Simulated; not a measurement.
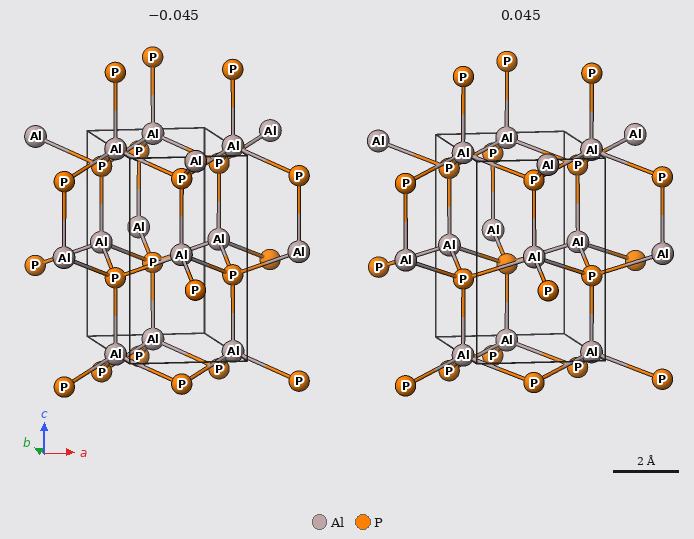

Crystalline AlP (set up in P6_3mc), under uniaxial strain along a (b, c and atoms relaxed), with energies (extrapolated to zero smearing) counted from the relaxed crystal, which is the row at zero. The picture shows the first and the last member. The picture is a ball-and-stick view of the conventional cell (2 times the calculation's cell), seen slightly off an axis. Lengths and directions refer to the drawn axes.

Computed with an electronic-structure code: DFT PBE, scalar-relativistic, plane waves, PAW. (plane-wave cutoff 420 eV; k-point mesh 9 × 9 × 4; occupations gaussian; smearing width 0.02 eV; no spin polarisation; force threshold 0.008 eV/Å)

```tsv
strain	energy (meV/atom)	a (Å)	b (Å)	c (Å)	band gap (eV)
−0.045	17.68	3.713	6.828	6.427	1.55
−0.03	7.68	3.771	6.798	6.413	1.70
−0.015	?	?	?	?	?
0.0	0.00	3.888	6.734	6.381	1.96
0.015	1.77	3.946	6.701	6.365	1.76
0.03	6.92	4.004	6.668	6.349	1.56
0.045	15.20	4.063	6.634	6.332	1.38
```

One row is withheld. What does the calculation give there?

Answer. A parabola through three neighbouring rows (−0.045, −0.03, 0.0) gives, with Lagrange weights, (−0.3333)(17.68) + (1.0000)(7.68) + (0.3333)(0.00) = 1.79 meV/atom. The calculation gives 1.88 meV/atom (a = 3.829 Å, b = 6.766 Å, c = 6.397 Å). The estimate is 0.09 meV/atom too low. For the gap a parabola through the rows −0.045, −0.03, 0.0 gives 1.84 eV, and the calculation 1.84 eV (semilocal gaps, lower than measured ones as a rule). From the first member to the last: Al–P 2.352 → 2.419 Å, Al–P 2.387 → 2.395 Å.

The whole series:

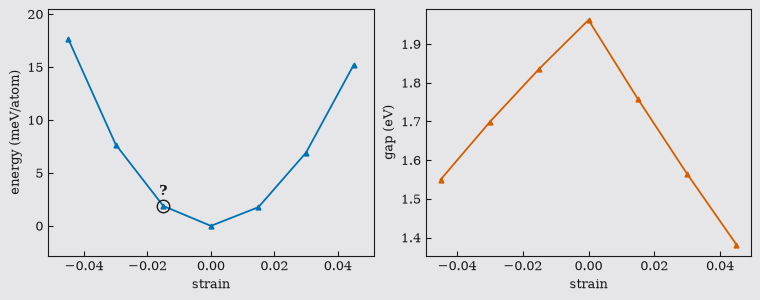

Wall-clock times with 4 atoms in the input, where recorded: PBE single point, 4.2 s; PBE cell relaxation (6 runs), 64 s to 1.7 min each. They ran on one thread of Arm Neoverse V1. Launch command: `dft run input.yaml --threads 1 --pin off --max-ram 2560MiB --backend cpu --events-out ev --progress --plain --runs-dir out`. This isn't a like-for-like benchmark. The hosts were shared, and the program was a development build.
